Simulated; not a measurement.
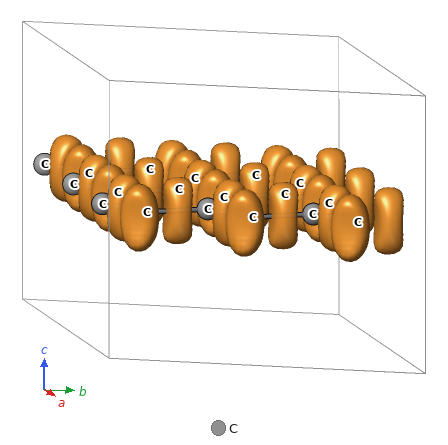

C (slab). Isosurface of the electron localisation function at 0.75 (orange), seen slightly off an axis. Only the valence region is drawn (cores and ρ < 0.01 e/Å³ removed). Sticks mark near contacts.

Computed with DFT r2SCAN, scalar-relativistic, plane waves, PAW.

In a PAW calculation such maps are meaningful between the atoms, not at the nuclei.

```
CELL_PARAMETERS angstrom
2.46570 -0.00001 0.00000
1.23286 2.13535 0.00000
0.00000 0.00000 26.00154
ATOMIC_POSITIONS crystal
C 0.16562 0.16562 0.50000
C 0.49896 0.49896 0.50000
```

### What do the ELF domains correspond to?

At this value the surface marks out three regions between bonded C–C atoms, counted in one cell of 2 atoms. Counts are for one cell; the picture repeats the cell along the surface.

Values along the shortest contacts:
C–C (1.42 Å): the ELF peaks at about 0.95 between the atoms.

Cost: the r2SCAN single point behind this (2 atoms in its input) needed 17 s (wall time) on one thread (processor not recorded). Command: `dft run input.yaml --threads 1 --pin off --max-ram 3072MiB --backend cpu --events-out ev --progress --plain --runs-dir out`. The program was a development build.
